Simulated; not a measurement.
```
CELL_PARAMETERS angstrom
2.50643 0.00000 0.00000
-1.25321 2.17063 0.00000
0.00000 0.00000 6.61412
ATOMIC_POSITIONS crystal
B 0.33333 0.66667 0.25000
B 0.66667 0.33333 0.75000
N 0.33333 0.66667 0.75000
N 0.66667 0.33333 0.25000
```

Space group P6₃/mmc.

Computed with DFT PBE+D3(BJ), scalar-relativistic, plane waves, PAW.

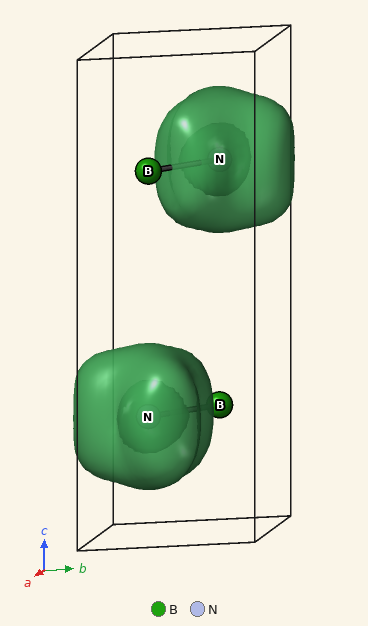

BN. Isosurface of the electron localisation function at 0.7 (green), seen slightly off an axis. Core shells and regions of very low density are left out. Sticks mark near contacts.

In a PAW calculation such maps are meaningful between the atoms, not at the nuclei.

Q: Identify the bonds, lone pairs and shells in this picture.

A: The surface consists of two regions on N in which the atom's valence shell and bonds are merged, counted in one cell of 4 atoms. Any copies at cell faces, edges or corners count once.

Values along some short contacts:
B–N (1.45 Å): the ELF peaks at about 0.95 between the atoms; a polar covalent bond.

Q: Metal or insulator at this level of theory?

A: It is gapped, with a Kohn–Sham gap of 4.3 eV on the k-point mesh, an upper bound to the gap of this method.

Run time: a run of the PBE+D3(BJ) cell relaxation behind this (4 atoms in its input) took 16 s on one thread of Arm Neoverse N1. Launch command: `dft run input.yaml --threads 1 --pin off --max-ram 2560MiB --backend cpu --events-out ev --progress --plain --runs-dir out`. The host was shared with other jobs. The program was a development build.
